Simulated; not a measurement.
In2Te3 (space group Imm2, No. 44). Coordinates: the geometry relaxed with the program, DFT PBE, scalar-relativistic, plane waves, PAW.

```yaml
crystal:
  lattice:
    - [4.45979, 0.00000, 0.00000]
    - [0.00000, 13.40056, 0.00000]
    - [0.00000, 0.00000, 6.39719]
  atoms:
    - { symbol: In, position: [0.00000, 0.16043, 0.23948] }
    - { symbol: In, position: [0.50000, 0.33957, 0.73948] }
    - { symbol: Te, position: [0.50000, 0.15110, 0.52719] }
    - { symbol: Te, position: [0.00000, 0.00000, 0.96682] }
    - { symbol: Te, position: [0.00000, 0.34890, 0.02719] }
    - { symbol: In, position: [0.50000, 0.66043, 0.73948] }
    - { symbol: In, position: [0.00000, 0.83957, 0.23948] }
    - { symbol: Te, position: [0.00000, 0.65110, 0.02719] }
    - { symbol: Te, position: [0.50000, 0.50000, 0.46682] }
    - { symbol: Te, position: [0.50000, 0.84890, 0.52719] }
```

Bonds are taken as In–Te below 3.3 Å; no other contact counts. Simplification: prune 0- and 1-connected atoms, fold 2-connected ones into links.

What net does this leave?

The result is a binodal (3,4)-connected, three-periodic net: Te(4d) is a 3-connected node; In is a 4-connected node, in the ratio 1:1. Te(2a) becomes part of the edges. It is a single net, without interpenetration.

```csv
node,links,point symbol,coordination sequence
Te(4d),3,6^3,3 9 17 31
In,4,6^5.8,4 9 19 35
```

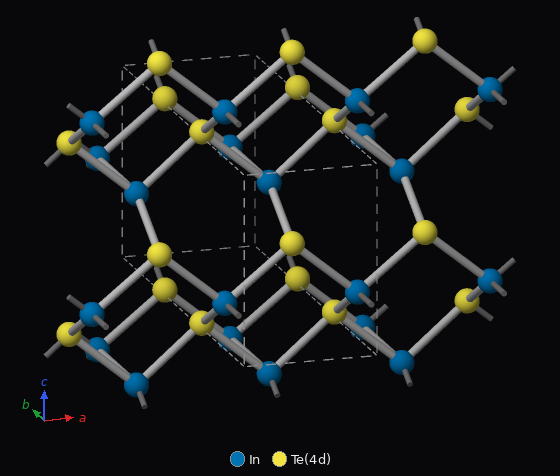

Nodes are coloured by topological kind. Edges to nodes outside the piece are drawn as stubs.

Run time: the PBE cell relaxation behind this (5 atoms in its input) took 11 min on one thread (processor not recorded). The program was a development build.
